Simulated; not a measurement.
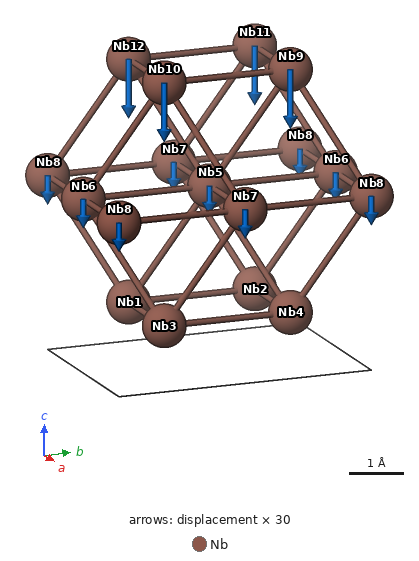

This is a constrained relaxation of a slab of composition Nb (cut from the Im-3m phase). The starting structure is drawn; blue arrows show the displacements, magnified 30 times.

Style: ball-and-stick. Shown: the cell of the calculation, outlined in the plane, without the vacuum, slightly off an axis.

Case: clean slab, lower planes held. The slab is the (1 1 0) face of Nb. 4 atoms are held fixed.

Method: DFT PBE+D3(BJ), scalar-relativistic, plane waves, PAW. Settings: plane-wave cutoff 420 eV; k-point mesh 4 × 4 × 1; occupations gaussian; smearing width 0.1 eV; no spin polarisation; dipole correction; atoms relaxed in a fixed cell; force threshold 0.03 eV/Å; at most 70 steps.

> Describe the change and its energy.

After 1 accepted move (2 points after the start) the energy has fallen by 9.7 meV per cell of the calculation. Largest force component: 0.13 eV/Å at the start, 0.0016 eV/Å at the end. The line search rejected the trial step at point 1 of the run, counted from 0. The largest moves, 0.038 Å, are those of Nb9, Nb10, Nb11 and Nb12. Nb11 goes along the normal (−c). The cell stays as it was. Near-neighbour distances that change, for instance: Nb1–Nb5 2.829 → 2.814 Å, Nb1–Nb6 3.267 → 3.253 Å.

Time and hardware: a run of the PBE+D3(BJ) relaxation behind this (12 atoms in its input) needed 17 s (wall time) on 4 threads of Intel Xeon 6975P-C (Granite Rapids), with a peak memory of 1.5 GiB. Command: `dft run input.yaml --threads 4 --pin off --max-ram 10240MiB --backend cpu --events-out ev --progress --plain --runs-dir out`. The host was shared with other jobs. The program was a development build.
